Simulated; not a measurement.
## Geometry relaxation of MoS2 (part 3 of 3)

Continued. System: MoS2 (slab, 9 atoms in the cell). Method: DFT PBEsol, scalar-relativistic, plane waves, PAW, no spin polarisation; cutoff 420 eV, 9×4×1 k-mesh, Gaussian smearing of 0.05 eV. The structure derives from an entry of the Crystallography Open Database. The input holds or restrains some coordinates. It belongs to a series of runs on one base structure; here: clean slab, lower half held.

Geometry of the input (Å; fractional positions):
```
3.1431  0.0000  0.0000
-1.5716  6.3485  0.0000
0.0000  0.0000  23.5089
S  0.1419  0.2838  0.3616
S  0.8990  0.7980  0.3805
Mo 0.5306  0.0613  0.4092
S  0.6725  0.3451  0.4762
S  0.4296  0.8593  0.4951
Mo 0.0613  0.1226  0.5238
S  0.2032  0.4064  0.5908
S  0.9603  0.9205  0.6097
Mo 0.5919  0.1838  0.6384
```

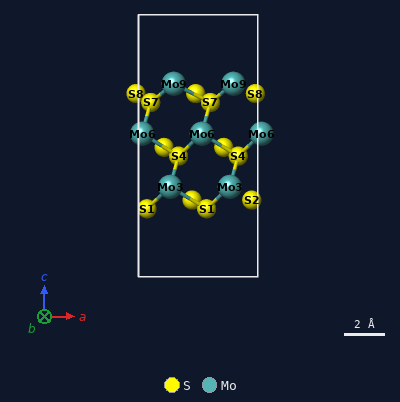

Figure 1. The geometry at step 5 of the log (ball-and-stick view of the 2 × 1 repeat of the cell, with the vacuum cut short, along the b axis; atoms are numbered from 1 in the order of the input).

Warnings of the run: the k-point mesh lowers the symmetry that the run can use; the exchange-correlation potential is rough where the density is thin.

A run of the PBEsol relaxation behind this (9 atoms in its input) needed 60 s of wall time on 2 threads of Intel Xeon 6975P-C (Granite Rapids), with a peak memory of 0.85 GiB. Launch command: `dft run input.yaml --threads 2 --pin off --max-ram 5120MiB --backend cpu --events-out ev --progress --plain --runs-dir out`. The host was shared, so the time is rough. The program was a development build.
